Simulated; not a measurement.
CsH: several calculations on one system

**1. Relaxation**

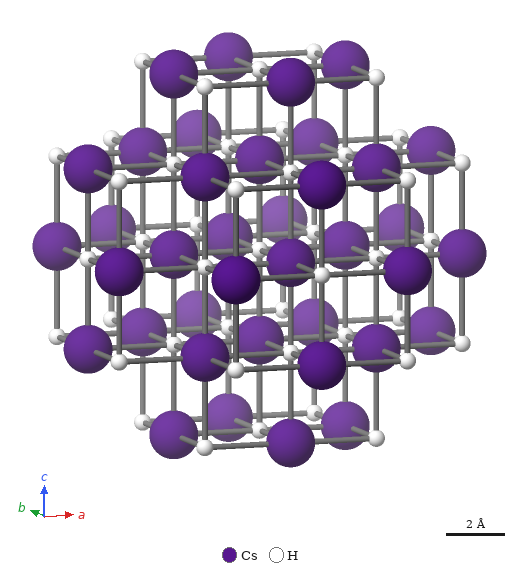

This is the input geometry for a relaxation of solid CsH (set up in Fm-3m). A ball-and-stick model of the conventional cell (4 times the calculation's cell), seen slightly off an axis. Lengths and directions refer to the drawn axes.

Theory: DFT PBE, scalar-relativistic, plane waves, PAW.

Input
```yaml
crystal:
  lattice:
    - [0.0, 3.188, 3.188]
    - [3.188, 0.0, 3.188]
    - [3.188, 3.188, 0.0]
  atoms:
    - { symbol: Cs, position: [0.0, 0.0, 0.0] }
    - { symbol: H, position: [0.5, 0.5, 0.5] }
basis:
  ecutwfc: 420
kpoints:
  mp_grid: { grid: [8, 8, 8] }
hamiltonian:
  xc: pbe
scf:
  occupations: { method: gaussian, width: 0.02 }
output:
  forces: true
  stress: true
  eigenvalues: true
relax:
  adjacent_minimum: "off"
  f_tol: 0.005
  max_steps: 80
  cell: { stress_tol: 0.05 }
```

**Where does the relaxation end?**

The atoms keep their places relative to the cell (all moves are under 0.005 Å). The volume changes by +2.7 %, with a = b = c 6.376 → 6.433 Å (+0.9 %). Among the contacts that change: Cs1–H2 3.188 → 3.217 Å. The space group stays Fm-3m (No. 225). The energy falls by 0.7 meV per atom in 2 accepted moves (3 points after the start). All forces vanish by symmetry, so only the cell relaxes. Pressure: 0.26 GPa at the start and 0.01 GPa at the end. At 1 point the geometry stayed and the basis and grid were re-selected for the new cell (energy shift of 0.1 meV per atom at most each time).

After the run, drawn alike:

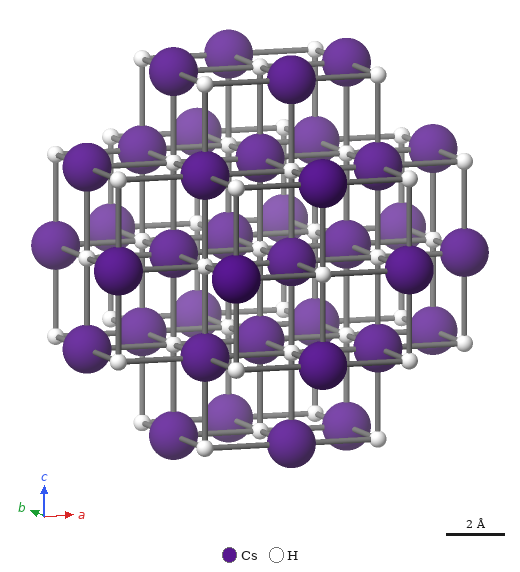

**2. A change**

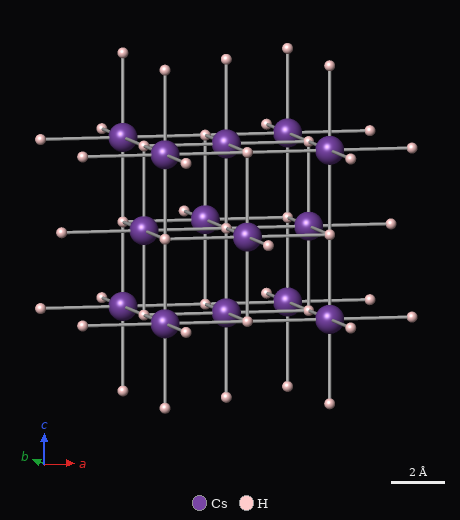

This is crystalline CsH (set up in Fm-3m). Style: ball-and-stick. Shown: the conventional cell (2 times the calculation's cell), slightly off an axis. Lengths and directions refer to the drawn axes.

Theory: DFT PBE, scalar-relativistic, plane waves, PAW. (plane-wave cutoff 420 eV; k-point mesh 6 × 6 × 4; occupations gaussian; smearing width 0.02 eV; no spin polarisation)

Now this is done to it. Equal strain along all axes, +6.0 %, is applied. Symmetry leaves the atoms no freedom, so this is a single point.

Input file:
```yaml
crystal:
  lattice:
    - [3.4094949959, 3.4094949959, 0.0]
    - [-3.4094949959, 3.4094949959, 0.0]
    - [0.0, 0.0, 6.8189899919]
  atoms:
    - { symbol: Cs, position: [0.0, 0.0, 0.0] }
    - { symbol: Cs, position: [0.5, 0.5, 0.5] }
    - { symbol: H, position: [0.5, 0.5, 0.0] }
    - { symbol: H, position: [0.0, 0.0, 0.5] }
basis:
  ecutwfc: 420
kpoints:
  mp_grid: { grid: [6, 6, 4] }
hamiltonian:
  xc: pbe
scf:
  occupations: { method: gaussian, width: 0.02 }
output:
  forces: true
  stress: true
  eigenvalues: true
```

Q: What does the calculation give for the changed structure?

A: Energy change: +25.7 meV per atom. Pressure: 0.0 GPa before, −1.1 GPa after. All forces vanish by symmetry. Near-neighbour distances before and after: Cs–H 3.217 → 3.409 Å. The space group stays Fm-3m (No. 225).

Drawn alike, the variant:

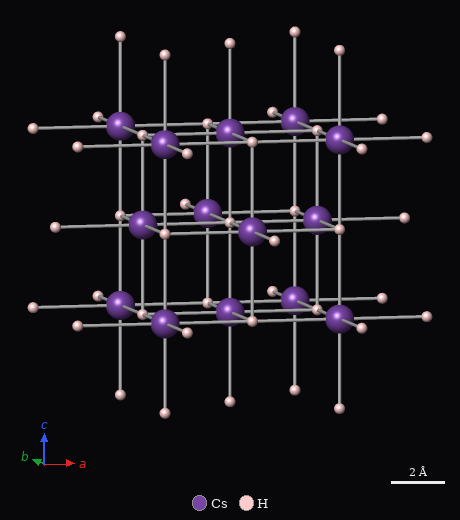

**3. Series**

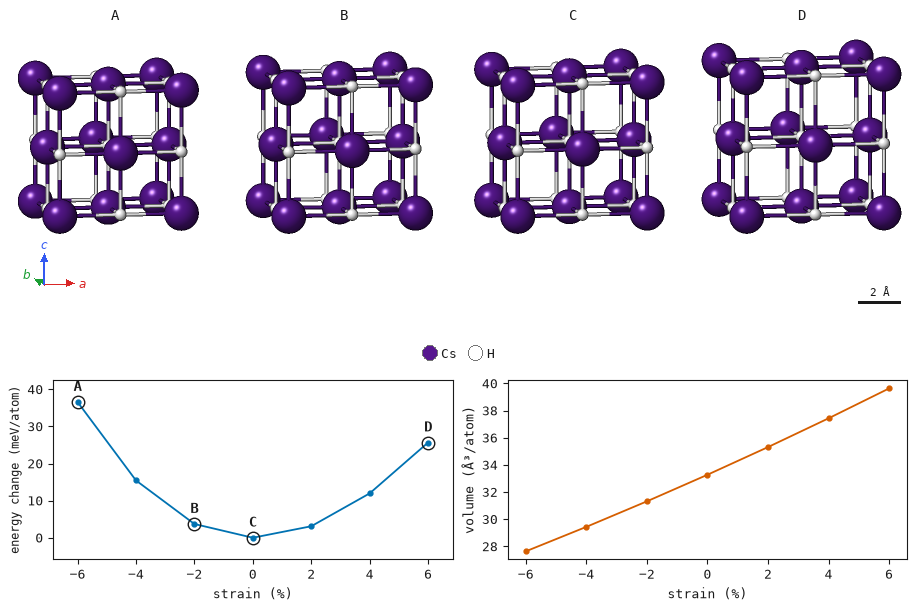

Members of a series of calculations on a crystal of CsH (set up in Fm-3m), marked on the first curve. The picture is a ball-and-stick view of the conventional cell (2 times the calculation's cell), seen slightly off an axis. Lengths and directions refer to the drawn axes.

Level of theory: DFT PBE, scalar-relativistic, plane waves, PAW. (plane-wave cutoff 420 eV; k-point mesh 6 × 6 × 4; occupations gaussian; smearing width 0.02 eV; no spin polarisation)

### Describe the series.

Equal strain along all axes, cell held, atoms relaxed. A (strain −6.0 %): energy change 36.6 meV/atom, volume 27.64 Å³ per atom. B (strain −2.0 %): energy change 3.7 meV/atom, volume 31.32 Å³ per atom. C (strain 0.0 %): energy change 0.0 meV/atom, volume 33.28 Å³ per atom. D (strain 6.0 %): energy change 25.7 meV/atom, volume 39.63 Å³ per atom. The rest compares A with D. The drawn cell changes as follows: a = b = c 6.047 → 6.819 Å (+12.8 %); the volume changes by +43.4 %. Near-neighbour distances before and after: Cs–H 3.024 → 3.409 Å.

Wall-clock times, where recorded: PBE cell relaxation (2 atoms), 2.1 s on 4 threads of Arm Neoverse V1; PBE single point (7 runs, 4 atoms), 2.1 to 3.4 s each on one thread (processor not recorded). Each time covers all that its run computed. Some hosts were shared, and the program was a development build.
